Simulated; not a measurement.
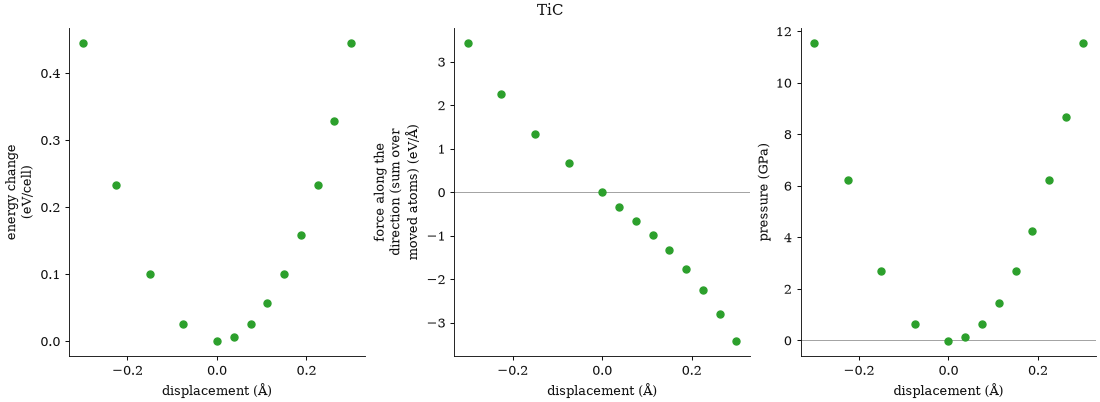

The plot gives the computed energy change, force along the direction (sum over moved atoms) and pressure against displacement for TiC, space group Fm-3m (No. 225).

The given structure:
```xyz
2
Lattice="0.0000 2.1640 2.1640 2.1640 0.0000 2.1640 2.1640 2.1640 0.0000" Properties=species:S:1:pos:R:3 pbc="T T T"
Ti    0.0000    0.0000    0.0000
C     2.1640    2.1640    2.1640
```

How it was computed, with an electronic-structure code: all atoms of one element of a crystal moved along a line, all else fixed, by plane-wave density functional theory with PAW datasets, free energies less that of the undisturbed cell, pressure positive in compression; scalar-relativistic. Level: r2SCAN, no spin polarisation.

- wave cutoff: 500 eV
- k mesh: 18×18×18
- occupations: Gaussian
- smearing width: 0.15 eV
- k shift: (0, 0, 0) (mesh steps)
- start: as given
- moved element: Ti
- direction: (0, 0, −1) (Cartesian unit vector)

The points at displacement −0.225, −0.075, 0.15 and 0.3 follow from computed ones by symmetry.

**Does the undistorted structure sit at the bottom of the curve?**

Yes: the energy rises on both sides of the starting structure, which is therefore a minimum along this path.

**What does the force along the direction (sum over moved atoms) do across the range?**

It falls from 3.43 eV/Å at displacement −0.3000 Å to −3.43 eV/Å at 0.3000 Å, and changes sign near 0.000 Å.

Note: reference crystal is not relaxed.

The computed values:

```json
{"displacement (Å)": "-0.3000", "energy change (eV/cell)": "0.4445", "force along the direction (sum over moved atoms) (eV/Å)": "3.43", "pressure (GPa)": "11.5"}
{"displacement (Å)": "-0.2250", "energy change (eV/cell)": "0.2331", "force along the direction (sum over moved atoms) (eV/Å)": "2.26", "pressure (GPa)": "6.2"}
{"displacement (Å)": "-0.1500", "energy change (eV/cell)": "0.0998", "force along the direction (sum over moved atoms) (eV/Å)": "1.34", "pressure (GPa)": "2.7"}
{"displacement (Å)": "-0.0750", "energy change (eV/cell)": "0.0256", "force along the direction (sum over moved atoms) (eV/Å)": "0.67", "pressure (GPa)": "0.6"}
{"displacement (Å)": "0.0000", "energy change (eV/cell)": "0.0000", "force along the direction (sum over moved atoms) (eV/Å)": "0.00", "pressure (GPa)": "0.0"}
{"displacement (Å)": "0.0375", "energy change (eV/cell)": "0.0064", "force along the direction (sum over moved atoms) (eV/Å)": "-0.34", "pressure (GPa)": "0.1"}
{"displacement (Å)": "0.0750", "energy change (eV/cell)": "0.0256", "force along the direction (sum over moved atoms) (eV/Å)": "-0.67", "pressure (GPa)": "0.6"}
{"displacement (Å)": "0.1125", "energy change (eV/cell)": "0.0565", "force along the direction (sum over moved atoms) (eV/Å)": "-0.98", "pressure (GPa)": "1.5"}
{"displacement (Å)": "0.1500", "energy change (eV/cell)": "0.0998", "force along the direction (sum over moved atoms) (eV/Å)": "-1.34", "pressure (GPa)": "2.7"}
{"displacement (Å)": "0.1875", "energy change (eV/cell)": "0.1578", "force along the direction (sum over moved atoms) (eV/Å)": "-1.77", "pressure (GPa)": "4.3"}
{"displacement (Å)": "0.2250", "energy change (eV/cell)": "0.2331", "force along the direction (sum over moved atoms) (eV/Å)": "-2.26", "pressure (GPa)": "6.2"}
{"displacement (Å)": "0.2625", "energy change (eV/cell)": "0.3278", "force along the direction (sum over moved atoms) (eV/Å)": "-2.81", "pressure (GPa)": "8.7"}
{"displacement (Å)": "0.3000", "energy change (eV/cell)": "0.4445", "force along the direction (sum over moved atoms) (eV/Å)": "-3.43", "pressure (GPa)": "11.5"}
```

Time and hardware: 9 of the runs behind this (r2SCAN single point; inputs of 2 atoms) needed 15 to 69 s of wall time each (median 46 s), on one thread of Intel Xeon at 2.5 GHz (Skylake/Cascade Lake). Launch command: `dft run input.yaml --threads 1 --pin off --max-ram 2560MiB --backend cpu --events-out ev --progress --plain --runs-dir out`. The hosts were shared with other jobs. The program was a development build.
